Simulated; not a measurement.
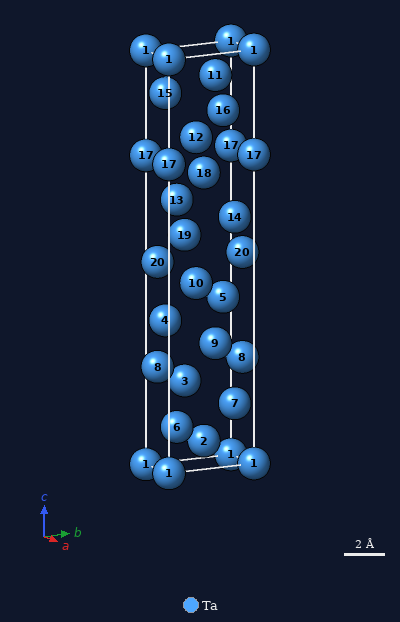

Figure 1. The starting structure (spheres-only view of the cell of the calculation, seen slightly off an axis; atoms are numbered from 1 in the order of the input).

Ta: geometry relaxation (part 1 of 3)

Ta (interface cell, 20 atoms in the cell), computed with DFT PBE, scalar-relativistic, plane waves, PAW.

The structure derives from an entry of the Crystallography Open Database. The run did not end well. It belongs to a series of runs on one base structure; here: symmetric tilt boundary Sigma 5 (3 1 0), mirror on a plane, shift [0.5, 0]. Figures and captions count atoms from 1; the log counts them from 0 in places.

**Output**
```
Engine: dft, aarch64-unknown-linux-gnu
Pseudopotentials: kind: paw
Pseudopotential: Ta, paw, valence charge 13, recommended cutoff 420 eV (normal), Ta.paw
Functional definition: PBE
  parameter kappa = 0.804
  parameter beta = 0.06672455060314922
  exchange = pbe_x(kappa = kappa, mu = beta*pi^2/3)
  correlation = pbe_c(beta = beta)
Crystal: 20 atoms, lattice volume = 370.768 Å³
Basis set: ecut = 420 eV, 7263 PW (Γ), exchange–correlation on 48×80×288 points (8 copies of the dense FFT grid, shifted against one another)
Bands: 156, of which v1, the nominal top of the filled ones, is band 130 counted from 1 (129 counted from 0)
Symmetry: 4 space group operations
Space group: Cmc21 (ITA 36), of the structure as read, at distance tolerance 7.2e-5 Å
k-points: 62 of 200
Non-local potential: Ta, projectors of the file, l = 0: 3, l = 1: 2, l = 2: 2, l = 3: 1
PAW form: soft (Blöchl's): semilocal exchange-correlation on the pseudo side does not see the compensation charge
PAW one-centre angular grid: Ta, 590 points (default); XC on 64 Gauss nodes
Initial density: superposition of atomic densities (neutral atoms: chi_scale 0, normalization atom), corrected by the library's trained network
Initial wavefunctions: pseudopotential atomic-orbital guess
Functional: x = pbe(κ = 0.804, μ = 0.2195149727645171), c = pbe(β = 0.06672455060314922)
SCF iter   1: F=—  HF=-198639.780757 eV  |F-HF|=—  |Δ(HF+E_count)|=         —  Δρ=4.83e-3  dr2=9.47e-2  ethr=1.77e-3  ⟨swp⟩=6.7  Hψ=40057  notcnv=0  defer=42
preconditioner: auto → Kerker (q_TF=auto, 2.572 Å⁻¹)  [metal: Δε(μ)=0.003 eV  Ē_g=4.019 eV  σ=0.100 eV  W_gap=0.02  n_scr=104 (ndim 8)  ℏωp=19.3 eV  f_vac=0.000  D(μ)=24.37/eV (n_scr^D=234)]
SCF iter   2: F=—  HF=-198639.775267 eV  |F-HF|=—  |Δ(HF+E_count)|=   5.49e-3  Δρ=2.79e-3  dr2=3.34e-2  ethr=3.64e-5  ⟨swp⟩=1.7  Hψ=11543  notcnv=0  defer=69
SCF iter   3: F=—  HF=-198639.771540 eV  |F-HF|=—  |Δ(HF+E_count)|=   3.73e-3  Δρ=4.40e-4  dr2=2.25e-3  ethr=1.28e-5  ⟨swp⟩=2.0  Hψ=11421  notcnv=0  defer=69
SCF iter   4: F=—  HF=-198639.771384 eV  |F-HF|=—  |Δ(HF+E_count)|=   1.56e-4  Δρ=1.92e-4  dr2=3.14e-4  ethr=8.67e-7  ⟨swp⟩=1.2  Hψ=8841  notcnv=0  defer=69
SCF iter   5: F=—  HF=-198639.771343 eV  |F-HF|=—  |Δ(HF+E_count)|=   4.09e-5  Δρ=3.38e-5  dr2=6.33e-6  ethr=1.21e-7  ⟨swp⟩=2.0  Hψ=11517  notcnv=0  defer=69
SCF iter   6: F=—  HF=-198639.771564 eV  |F-HF|=—  |Δ(HF+E_count)|=   2.21e-4  Δρ=7.71e-6  dr2=3.75e-7  ethr=2.43e-9  ⟨swp⟩=2.0  Hψ=11619  notcnv=0  defer=69
SCF iter   7: F=-198639.771564 eV  HF=-198639.771564 eV  |F-HF|=5.24e-9  |Δ(HF+E_count)|=   4.42e-8  Δρ=1.56e-6  dr2=1.27e-8  ethr=3.85e-11  ⟨swp⟩=15.3  Hψ=65463  notcnv=0
SCF 1 converged in 7 iterations: F = -198639.771564 eV  dr2 = 1.27e-8
  greatest PAW one-centre occupation: 1.000 electrons in one spin orbital (limit 2), on the Ta atom at site 10 (counted from 0), in its partial waves of l = 0
relax step   1: F+E_penalty+E_count = -198639.77156403 eV  Δ(F+E_penalty+E_count) = +0.000e0 eV  max|allowed force component| = 3.372e0 eV/Å  Δτ_max = 0.0000 Å  P = +2.659 GPa  Ω = 370.768 Å³  fix = [a, b, alpha, beta, gamma]  reactions: a -1.351, b +2.919 GPa; gamma -1.350 GPa/rad  (7 SCF iters, dr2 threshold 1.00e-7 eV, accepted)
Crystal: 20 atoms, lattice volume = 376.067 Å³
Basis set: ecut = 420 eV, 7381 PW (Γ), exchange–correlation on 48×80×288 points (8 copies of the dense FFT grid, shifted against one another)
Initial density: handed on by an earlier stage of this run
Initial wavefunctions: those handed on with the density
SCF iter   1: F=—  HF=-198642.636308 eV  |F-HF|=—  |Δ(HF+E_count)|=         —  Δρ=2.47e-2  dr2=1.62e1  ethr=3.10e-3  ⟨swp⟩=8.8  Hψ=35810  notcnv=0  defer=56
preconditioner: auto → Kerker (q_TF=auto, 2.566 Å⁻¹)  [metal: Δε(μ)=0.003 eV  Ē_g=3.990 eV  σ=0.100 eV  W_gap=0.02  n_scr=104 (ndim 8)  ℏωp=19.1 eV  f_vac=0.000  D(μ)=20.44/eV (n_scr^D=196)]
SCF iter   2: F=—  HF=-198641.631930 eV  |F-HF|=—  |Δ(HF+E_count)|=    1.00e0  Δρ=8.22e-3  dr2=6.83e-1  ethr=3.10e-3  ⟨swp⟩=3.0  Hψ=12065  notcnv=0  defer=753
SCF iter   3: F=—  HF=-198641.523415 eV  |F-HF|=—  |Δ(HF+E_count)|=   1.09e-1  Δρ=4.11e-3  dr2=1.76e-1  ethr=2.63e-4  ⟨swp⟩=2.0  Hψ=10905  notcnv=0  defer=979
SCF iter   4: F=—  HF=-198641.487693 eV  |F-HF|=—  |Δ(HF+E_count)|=   3.57e-2  Δρ=9.04e-4  dr2=1.18e-2  ethr=6.78e-5  ⟨swp⟩=2.0  Hψ=11779  notcnv=0  defer=979
SCF iter   5: F=—  HF=-198641.486280 eV  |F-HF|=—  |Δ(HF+E_count)|=   1.41e-3  Δρ=3.41e-4  dr2=8.73e-4  ethr=4.55e-6  ⟨swp⟩=2.0  Hψ=11317  notcnv=0  defer=979
SCF iter   6: F=—  HF=-198641.486423 eV  |F-HF|=—  |Δ(HF+E_count)|=   1.43e-4  Δρ=1.19e-4  dr2=3.14e-4  ethr=3.36e-7  ⟨swp⟩=2.0  Hψ=12613  notcnv=0  defer=979
SCF iter   7: F=—  HF=-198641.486404 eV  |F-HF|=—  |Δ(HF+E_count)|=   1.94e-5  Δρ=5.21e-5  dr2=3.30e-5  ethr=1.21e-7  ⟨swp⟩=2.0  Hψ=10038  notcnv=0  defer=979
SCF iter   8: F=—  HF=-198641.486400 eV  |F-HF|=—  |Δ(HF+E_count)|=   3.83e-6  Δρ=1.46e-5  dr2=2.35e-6  ethr=1.27e-8  ⟨swp⟩=2.0  Hψ=11734  notcnv=0  defer=979
SCF iter   9: F=-198641.486399 eV  HF=-198641.486400 eV  |F-HF|=2.74e-7  |Δ(HF+E_count)|=   1.89e-7  Δρ=5.10e-6  dr2=3.13e-7  ethr=7.69e-10  ⟨swp⟩=19.2  Hψ=77103  notcnv=0
SCF 2 converged in 9 iterations: F = -198641.486399 eV  dr2 = 3.13e-7
  greatest PAW one-centre occupation: 1.000 electrons in one spin orbital (limit 2), on the Ta atom at site 14 (counted from 0), in its partial waves of l = 0
relax step   2: F+E_penalty+E_count = -198641.48639932 eV  Δ(F+E_penalty+E_count) = -1.715e0 eV  max|allowed force component| = 6.958e-1 eV/Å  Δτ_max = 0.1922 Å  P = -0.476 GPa  Ω = 376.067 Å³  energy of the carried Pulay correction = -1.802e-3 eV  fix = [a, b, alpha, beta, gamma]  reactions: a -1.527, b -0.729 GPa; gamma -0.252 GPa/rad  (9 SCF iters, dr2 threshold 2.00e-6 eV, accepted)
Crystal: 20 atoms, lattice volume = 374.998 Å³
Basis set: ecut = 420 eV, 7371 PW (Γ), exchange–correlation on 48×80×288 points (8 copies of the dense FFT grid, shifted against one another)
iter 1 solved again at ethr=8.08e-4 eV; its pass at ethr=3.10e-3 eV (dr2=2.10e0 eV) is discarded
SCF iter   1: F=—  HF=-198642.084911 eV  |F-HF|=—  |Δ(HF+E_count)|=         —  Δρ=1.51e-2  dr2=2.15e0  ethr=8.08e-4  ⟨swp⟩=2.0  Hψ=44394  notcnv=0
preconditioner: auto → Kerker (q_TF=auto, 2.567 Å⁻¹)  [metal: Δε(μ)=0.004 eV  Ē_g=3.937 eV  σ=0.100 eV  W_gap=0.02  n_scr=104 (ndim 8)  ℏωp=19.2 eV  f_vac=0.000  D(μ)=20.87/eV (n_scr^D=212)]
SCF iter   2: F=—  HF=-198641.944160 eV  |F-HF|=—  |Δ(HF+E_count)|=   1.41e-1  Δρ=8.20e-3  dr2=2.72e-1  ethr=8.08e-4  ⟨swp⟩=1.2  Hψ=9690  notcnv=0
SCF iter   3: F=—  HF=-198641.910814 eV  |F-HF|=—  |Δ(HF+E_count)|=   3.33e-2  Δρ=3.03e-3  dr2=6.75e-2  ethr=1.05e-4  ⟨swp⟩=2.0  Hψ=11683  notcnv=0
SCF iter   4: F=—  HF=-198641.903561 eV  |F-HF|=—  |Δ(HF+E_count)|=   7.25e-3  Δρ=4.91e-4  dr2=1.05e-3  ethr=2.60e-5  ⟨swp⟩=2.1  Hψ=12046  notcnv=0
SCF iter   5: F=—  HF=-198641.903721 eV  |F-HF|=—  |Δ(HF+E_count)|=   1.60e-4  Δρ=1.72e-4  dr2=3.05e-4  ethr=4.04e-7  ⟨swp⟩=2.0  Hψ=12782  notcnv=0
SCF iter   6: F=—  HF=-198641.903694 eV  |F-HF|=—  |Δ(HF+E_count)|=   2.71e-5  Δρ=4.32e-5  dr2=1.53e-5  ethr=1.17e-7  ⟨swp⟩=2.0  Hψ=11545  notcnv=0
SCF iter   7: F=—  HF=-198641.903693 eV  |F-HF|=—  |Δ(HF+E_count)|=   8.35e-7  Δρ=1.95e-5  dr2=4.43e-6  ethr=7.69e-10  ⟨swp⟩=16.0  Hψ=78856  notcnv=0
SCF iter   8: F=-198641.903692 eV  HF=-198641.903693 eV  |F-HF|=1.61e-7  |Δ(HF+E_count)|=   4.71e-7  Δρ=4.87e-6  dr2=2.24e-7  ethr=7.69e-10  ⟨swp⟩=9.3  Hψ=60146  notcnv=0
SCF 3 converged in 8 iterations: F = -198641.903692 eV  dr2 = 2.24e-7
relax step   3: F+E_penalty+E_count = -198641.90369249 eV  Δ(F+E_penalty+E_count) = -4.173e-1 eV  max|allowed force component| = 3.076e-1 eV/Å  Δτ_max = 0.2000 Å  P = -0.609 GPa  Ω = 374.998 Å³  energy of the carried Pulay correction = -1.440e-3 eV  fix = [a, b, alpha, beta, gamma]  reactions: a -1.279, b -1.055 GPa; gamma -0.071 GPa/rad  (8 SCF iters, dr2 threshold 2.00e-6 eV, accepted)
Crystal: 20 atoms, lattice volume = 376.997 Å³
Basis set: ecut = 420 eV, 7409 PW (Γ), exchange–correlation on 48×80×288 points (8 copies of the dense FFT grid, shifted against one another)
iter 1 solved again at ethr=7.19e-4 eV; its pass at ethr=3.10e-3 eV (dr2=1.87e0 eV) is discarded
SCF iter   1: F=—  HF=-198642.145346 eV  |F-HF|=—  |Δ(HF+E_count)|=         —  Δρ=1.81e-2  dr2=1.89e0  ethr=7.19e-4  ⟨swp⟩=2.2  Hψ=49109  notcnv=0
preconditioner: auto → Kerker (q_TF=auto, 2.564 Å⁻¹)  [metal: Δε(μ)=0.001 eV  Ē_g=3.920 eV  σ=0.100 eV  W_gap=0.01  n_scr=104 (ndim 8)  ℏωp=19.1 eV  f_vac=0.000  D(μ)=21.61/eV (n_scr^D=214)]
SCF iter   2: F=—  HF=-198642.016483 eV  |F-HF|=—  |Δ(HF+E_count)|=   1.29e-1  Δρ=1.06e-2  dr2=5.73e-1  ethr=7.19e-4  ⟨swp⟩=1.0  Hψ=9696  notcnv=0  defer=2
SCF iter   3: F=—  HF=-198641.954123 eV  |F-HF|=—  |Δ(HF+E_count)|=   6.24e-2  Δρ=1.35e-3  dr2=7.83e-3  ethr=2.20e-4  ⟨swp⟩=2.3  Hψ=12007  notcnv=0  defer=2
SCF iter   4: F=—  HF=-198641.953035 eV  |F-HF|=—  |Δ(HF+E_count)|=   1.09e-3  Δρ=2.07e-4  dr2=1.79e-4  ethr=3.01e-6  ⟨swp⟩=2.1  Hψ=13547  notcnv=0  defer=2
SCF iter   5: F=—  HF=-198641.953315 eV  |F-HF|=—  |Δ(HF+E_count)|=   2.80e-4  Δρ=3.71e-5  dr2=5.19e-6  ethr=6.90e-8  ⟨swp⟩=2.5  Hψ=15149  notcnv=0  defer=15
SCF iter   6: F=-198641.953315 eV  HF=-198641.953315 eV  |F-HF|=1.61e-7  |Δ(HF+E_count)|=   2.18e-8  Δρ=9.19e-6  dr2=4.59e-7  ethr=7.69e-10  ⟨swp⟩=15.9  Hψ=78096  notcnv=0
SCF 4 converged in 6 iterations: F = -198641.953315 eV  dr2 = 4.59e-7
relax step   4: F+E_penalty+E_count = -198641.95331468 eV  Δ(F+E_penalty+E_count) = -4.962e-2 eV  max|allowed force component| = 3.656e-1 eV/Å  Δτ_max = 0.2000 Å  P = -1.636 GPa  Ω = 376.997 Å³  energy of the carried Pulay correction = -2.115e-3 eV  fix = [a, b, alpha, beta, gamma]  reactions: a -2.087, b -2.066 GPa; gamma -0.007 GPa/rad  (6 SCF iters, dr2 threshold 2.00e-6 eV, accepted)
Crystal: 20 atoms, lattice volume = 374.402 Å³
Basis set: ecut = 420 eV, 7347 PW (Γ), exchange–correlation on 48×80×288 points (8 copies of the dense FFT grid, shifted against one another)
iter 1 solved again at ethr=3.37e-4 eV; its pass at ethr=3.10e-3 eV (dr2=8.77e-1 eV) is discarded
SCF iter   1: F=—  HF=-198642.005766 eV  |F-HF|=—  |Δ(HF+E_count)|=         —  Δρ=8.45e-3  dr2=9.34e-1  ethr=3.37e-4  ⟨swp⟩=2.0  Hψ=48027  notcnv=0
preconditioner: auto → Kerker (q_TF=auto, 2.567 Å⁻¹)  [metal: Δε(μ)=0.002 eV  Ē_g=3.931 eV  σ=0.100 eV  W_gap=0.01  n_scr=104 (ndim 8)  ℏωp=19.2 eV  f_vac=0.000  D(μ)=21.59/eV (n_scr^D=214)]
SCF iter   2: F=—  HF=-198641.969025 eV  |F-HF|=—  |Δ(HF+E_count)|=   3.67e-2  Δρ=4.81e-3  dr2=2.38e-1  ethr=3.37e-4  ⟨swp⟩=1.0  Hψ=9696  notcnv=0
SCF iter   3: F=—  HF=-198641.955353 eV  |F-HF|=—  |Δ(HF+E_count)|=   1.37e-2  Δρ=7.70e-4  dr2=2.01e-3  ethr=9.16e-5  ⟨swp⟩=1.0  Hψ=9657  notcnv=0
SCF iter   4: F=—  HF=-198641.955233 eV  |F-HF|=—  |Δ(HF+E_count)|=   1.20e-4  Δρ=1.11e-4  dr2=7.16e-5  ethr=7.73e-7  ⟨swp⟩=2.1  Hψ=13116  notcnv=0
SCF iter   5: F=—  HF=-198641.955427 eV  |F-HF|=—  |Δ(HF+E_count)|=   1.95e-4  Δρ=2.39e-5  dr2=1.62e-6  ethr=7.69e-10  ⟨swp⟩=14.7  Hψ=85823  notcnv=0
SCF iter   6: F=-198641.955427 eV  HF=-198641.955427 eV  |F-HF|=2.81e-8  |Δ(HF+E_count)|=   1.24e-7  Δρ=4.68e-6  dr2=8.88e-8  ethr=6.24e-10  ⟨swp⟩=7.4  Hψ=66828  notcnv=0
SCF 5 converged in 6 iterations: F = -198641.955427 eV  dr2 = 8.88e-8
relax step   5: F+E_penalty+E_count = -198641.95542724 eV  Δ(F+E_penalty+E_count) = -2.113e-3 eV  max|allowed force component| = 2.891e-1 eV/Å  Δτ_max = 0.1195 Å  P = -0.470 GPa  Ω = 374.402 Å³  energy of the carried Pulay correction = -1.238e-3 eV  fix = [a, b, alpha, beta, gamma]  reactions: a -1.021, b -0.623 GPa; gamma -0.126 GPa/rad  (6 SCF iters, dr2 threshold 2.00e-6 eV, accepted)
Crystal: 20 atoms, lattice volume = 374.092 Å³
iter 1 solved again at ethr=2.41e-4 eV; its pass at ethr=3.10e-3 eV (dr2=6.27e-1 eV) is discarded
SCF iter   1: F=—  HF=-198642.074617 eV  |F-HF|=—  |Δ(HF+E_count)|=         —  Δρ=7.81e-3  dr2=5.99e-1  ethr=2.41e-4  ⟨swp⟩=2.1  Hψ=42028  notcnv=0
preconditioner: auto → Kerker (q_TF=auto, 2.568 Å⁻¹)  [metal: Δε(μ)=0.007 eV  Ē_g=3.939 eV  σ=0.100 eV  W_gap=0.04  n_scr=104 (ndim 8)  ℏωp=19.2 eV  f_vac=0.000  D(μ)=21.29/eV (n_scr^D=212)]
SCF iter   2: F=—  HF=-198642.036371 eV  |F-HF|=—  |Δ(HF+E_count)|=   3.82e-2  Δρ=4.55e-3  dr2=1.86e-1  ethr=2.30e-4  ⟨swp⟩=1.0  Hψ=9696  notcnv=0  defer=1
SCF iter   3: F=—  HF=-198642.016617 eV  |F-HF|=—  |Δ(HF+E_count)|=   1.98e-2  Δρ=5.65e-4  dr2=1.57e-3  ethr=7.15e-5  ⟨swp⟩=1.9  Hψ=10900  notcnv=0  defer=1
SCF iter   4: F=—  HF=-198642.016701 eV  |F-HF|=—  |Δ(HF+E_count)|=   8.40e-5  Δρ=9.35e-5  dr2=4.17e-5  ethr=6.03e-7  ⟨swp⟩=2.0  Hψ=12779  notcnv=0  defer=1
SCF iter   5: F=—  HF=-198642.016700 eV  |F-HF|=—  |Δ(HF+E_count)|=   8.37e-7  Δρ=2.26e-5  dr2=2.79e-6  ethr=1.60e-8  ⟨swp⟩=2.9  Hψ=16306  notcnv=0  defer=1
SCF iter   6: F=-198642.016700 eV  HF=-198642.016700 eV  |F-HF|=7.83e-8  |Δ(HF+E_count)|=   4.14e-7  Δρ=5.58e-6  dr2=1.83e-7  ethr=7.69e-10  ⟨swp⟩=14.9  Hψ=76349  notcnv=0
SCF 6 converged in 6 iterations: F = -198642.016700 eV  dr2 = 1.83e-7
relax step   6: F+E_penalty+E_count = -198642.01669993 eV  Δ(F+E_penalty+E_count) = -6.127e-2 eV  max|allowed force component| = 1.429e-1 eV/Å  Δτ_max = 0.0968 Å  P = -0.565 GPa  Ω = 374.092 Å³  energy of the carried Pulay correction = -1.133e-3 eV  fix = [a, b, alpha, beta, gamma]  reactions: a -1.081, b -0.951 GPa; gamma -0.041 GPa/rad  (6 SCF iters, dr2 threshold 2.00e-6 eV, accepted)
Crystal: 20 atoms, lattice volume = 374.855 Å³
Basis set: ecut = 420 eV, 7355 PW (Γ), exchange–correlation on 48×80×288 points (8 copies of the dense FFT grid, shifted against one another)
iter 1 solved again at ethr=5.89e-5 eV; its pass at ethr=3.10e-3 eV (dr2=1.53e-1 eV) is discarded
SCF iter   1: F=—  HF=-198642.041179 eV  |F-HF|=—  |Δ(HF+E_count)|=         —  Δρ=3.50e-3  dr2=1.51e-1  ethr=5.89e-5  ⟨swp⟩=2.0  Hψ=38667  notcnv=0
preconditioner: auto → Kerker (q_TF=auto, 2.567 Å⁻¹)  [metal: Δε(μ)=0.003 eV  Ē_g=3.934 eV  σ=0.100 eV  W_gap=0.02  n_scr=104 (ndim 8)  ℏωp=19.2 eV  f_vac=0.000  D(μ)=21.29/eV (n_scr^D=212)]
SCF iter   2: F=—  HF=-198642.032554 eV  |F-HF|=—  |Δ(HF+E_count)|=   8.63e-3  Δρ=1.94e-3  dr2=4.03e-2  ethr=5.82e-5  ⟨swp⟩=1.0  Hψ=9672  notcnv=0
SCF iter   3: F=—  HF=-198642.029164 eV  |F-HF|=—  |Δ(HF+E_count)|=   3.39e-3  Δρ=2.82e-4  dr2=3.55e-4  ethr=1.55e-5  ⟨swp⟩=1.7  Hψ=10010  notcnv=0
SCF iter   4: F=—  HF=-198642.029408 eV  |F-HF|=—  |Δ(HF+E_count)|=   2.44e-4  Δρ=4.33e-5  dr2=9.88e-6  ethr=1.36e-7  ⟨swp⟩=2.1  Hψ=13720  notcnv=0
iter 5 did not close the SCF: its close was put off for the readings that it lacked (scf_convergence_deferred on its scf_iter line)
SCF iter   5: F=-198642.029407 eV  HF=-198642.029408 eV  |F-HF|=2.59e-7  |Δ(HF+E_count)|=   3.49e-7  Δρ=8.23e-6  dr2=4.51e-7  ethr=3.80e-9  ⟨swp⟩=2.7  Hψ=15656  notcnv=0
```

Cost: the PBE cell relaxation behind this (20 atoms in its input) was stopped at its time limit after 21 min of wall time on 4 threads of Arm Neoverse V1, with a peak memory of 3 GiB. The command was `dft run input.yaml --threads 4 --pin off --max-ram 11264MiB --backend cpu --events-out ev --progress --plain --runs-dir out`. The host was shared with other jobs. The program was a development build.
